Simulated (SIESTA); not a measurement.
# MoWSe$_{4}$: 7 runs along one coordinate

System: MoWSe$_{4}$ (P-6m2, 6 atoms in the cell).
Method: Kohn-Sham DFT of a periodic cell, PBEsol, PseudoDojo 0.4 standard, converted to PSML, no spin polarisation (SIESTA 5.4.2).

The 7 runs differ only in the geometry, by an even scaling of the cell at fixed fractional positions. The structure derives from a Materials Project entry.

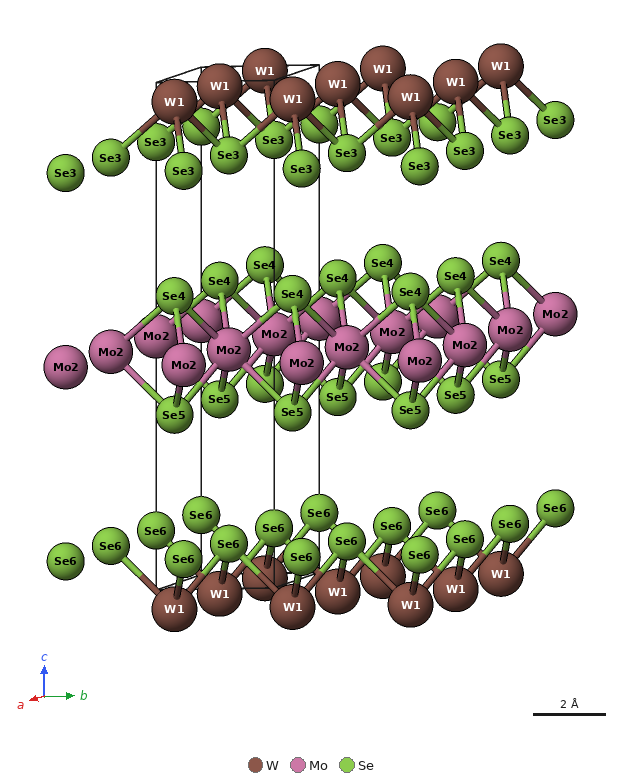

Figure 1. The structure of run 4 (ball-and-stick view of the cell of the calculation, repeated 3 × 3 × 1, seen slightly off an axis; atoms are numbered from 1 in the order of the input). An atom can appear more than once, as a periodic image.

## Input of run 4
```
SystemName                      MoWSe4
SystemLabel                     MoWSe4
NumberOfSpecies                 3
NumberOfAtoms                   6
%block ChemicalSpeciesLabel
  1  74 W
  2  42 Mo
  3  34 Se
%endblock ChemicalSpeciesLabel

LatticeConstant                 1.0 Ang
%block LatticeVectors
     3.3276276689     0.0000000000     0.0000000000
    -1.6638138344     2.8818100956     0.0000000000
     0.0000000000     0.0000000000    14.3233300000
%endblock LatticeVectors
AtomicCoordinatesFormat         Fractional
%block AtomicCoordinatesAndAtomicSpecies
     0.3333333333     0.6666666667     0.0000000000  1  W
     0.0000000000     0.0000000000     0.5000000000  2  Mo
     0.0000000000     0.0000000000     0.8825690000  3  Se
     0.3333333333     0.6666666667     0.6168170000  3  Se
     0.3333333333     0.6666666667     0.3831830000  3  Se
     0.0000000000     0.0000000000     0.1174310000  3  Se
%endblock AtomicCoordinatesAndAtomicSpecies

%block kgrid.MonkhorstPack
    9   0   0  0.0
    0   9   0  0.0
    0   0   2  0.0
%endblock kgrid.MonkhorstPack
XC.Functional                   GGA
XC.Authors                      PBEsol
PAO.BasisSize                   DZP
PAO.EnergyShift                 0.003 Ry
Mesh.Cutoff                     800 Ry
OccupationFunction              FD
ElectronicTemperature           0.05 eV
MaxSCFIterations                120
SCF.MustConverge                false
SCF.Mixer.Method                Pulay
SCF.Mixer.Weight                0.25
SCF.Mixer.History               8
SCF.DM.Tolerance                5.0e-05
SCF.H.Tolerance                 1.0e-03 eV
WriteForces                     true
Charge.Mulliken                 end
Charge.Hirshfeld                end
Charge.Voronoi                  end
SaveRho                         true
SaveElectrostaticPotential      true
%block PAO.Basis
  W 5
  n=5 0 2
    3.045 0.000
  n=6 0 2
    7.595 0.000
  n=5 1 2
    3.655 0.000
  n=6 1 1
    7.595
  n=5 2 2
    6.615 0.000
  Mo 5
  n=4 0 2
    3.234 0.000
  n=5 0 2
    8.897 0.000
  n=4 1 2
    3.729 0.000
  n=5 1 1
    8.897
  n=4 2 2
    6.735 0.000
  Se 4
  n=4 0 2
    5.129 0.000
  n=4 1 2
    6.708 0.000
  n=3 2 2
    2.662 0.000
  n=4 2 1
    6.708
%endblock PAO.Basis
```

Command:
```bash
siesta < MoWSe4.fdf > MoWSe4.out 2>&1
```

Run 5 has the same physical settings and fractional positions; its lattice vectors (Å) are:
```
   3.349666    0.000000    0.000000
  -1.674833    2.900895    0.000000
   0.000000    0.000000   14.418189
```

## Results, with one run withheld

| run | volume per atom (Å³) | free energy per atom, from the lowest run given (meV) | pressure (GPa) | gap on the mesh (eV) |
| --- | --- | --- | --- | --- |
| 1 | 21.519 | 28.06 | 7.67 | 1.29 |
| 2 | 21.977 | 10.66 | 4.59 | 1.26 |
| 3 | 22.435 | 1.59 | 1.84 | 1.24 |
| 4 | 22.892 | 0.00 | −0.65 | 1.21 |
| 5 | 23.350 | ? | ? | ? |
| 6 | 23.808 | 16.22 | −4.82 | 1.13 |
| 7 | 24.266 | 32.63 | −6.61 | 1.09 |

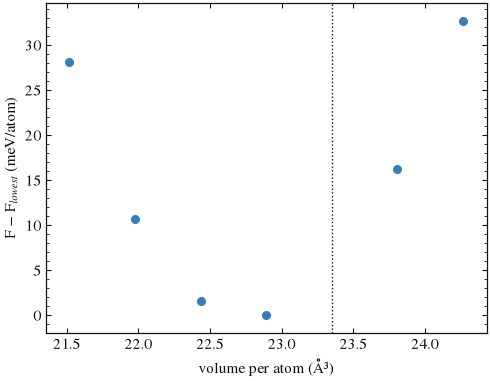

Figure 2. Free energy per atom of the runs given; the dotted line marks run 5.

Estimate the energy of run 5 from the others.

A cubic polynomial in V^(−2/3) (the Birch–Murnaghan form), fitted to the 6 runs given, misses them by at most 0.02 meV per atom. With x = V^(−2/3) − 0.12443 Å⁻², it reads F = −0.24066 − 162.8 x + 1.2355e+06 x² + 2.7855e+06 x³ (meV per atom). At run 5 it gives 5.12 meV per atom, and the run itself gives 5.11. The slope of the fit gives a pressure −dF/dV of −2.87 GPa there, and the run prints −2.91 GPa. The fit has its minimum at 22.765 Å³ per atom, where V d²F/dV² gives 120 GPa. Cell shape and fractional positions are held, so this is the stiffness under even scaling; the relaxed bulk modulus wasn't computed and can be far lower in a crystal of layers, chains or molecules like this one. The gap on the mesh goes, without turning, from 1.29 eV in run 1 to 1.09 eV in run 7; run 5 has 1.17 eV. These are gaps of this functional on this mesh, which can miss the band edges; they aren't the measured gap.

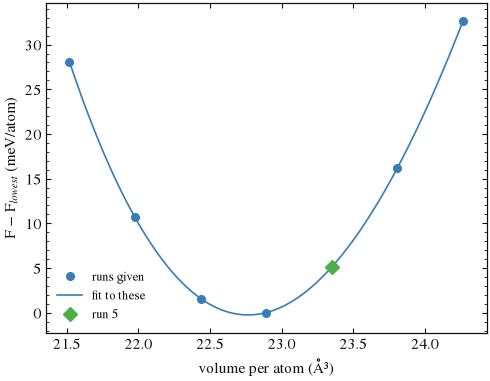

Figure 3. The fit and the withheld run.

## Some lines of the output (run 5)
```
[...]
outcell: Cell volume (Ang**3)        :    140.1020
stepf: Fermi-Dirac step function
siesta: Etot    =    -17145.283946
siesta: FreeEng =    -17145.283946
        iscf     Eharris(eV)        E_KS(eV)     FreeEng(eV)     dDmax    Ef(eV) dHmax(eV)
siesta: E_KS(eV) =           -17158.2321
siesta: E_KS - E_eggbox =    -17158.2321
siesta: Etot    =    -17158.232130
siesta: FreeEng =    -17158.232131
siesta:         Fermi =      -4.403616
siesta: Cell volume =        140.101974 Ang**3
    Orbital volume contribution        =           5.543944 eV
```

Notes: Points of doubt noted for this run: mulliken charges of long orbitals. Spin–orbit coupling is left out, which matters for W. With a small basis of atomic orbitals these values can differ much from converged plane-wave results.

Timing: 7 timed runs behind this (PBEsol single point; inputs of 6 atoms) took 2.1 to 2.4 min of wall time each (median 2.3 min), on one thread of Arm Neoverse V1. The hosts were shared, so the times are rough.
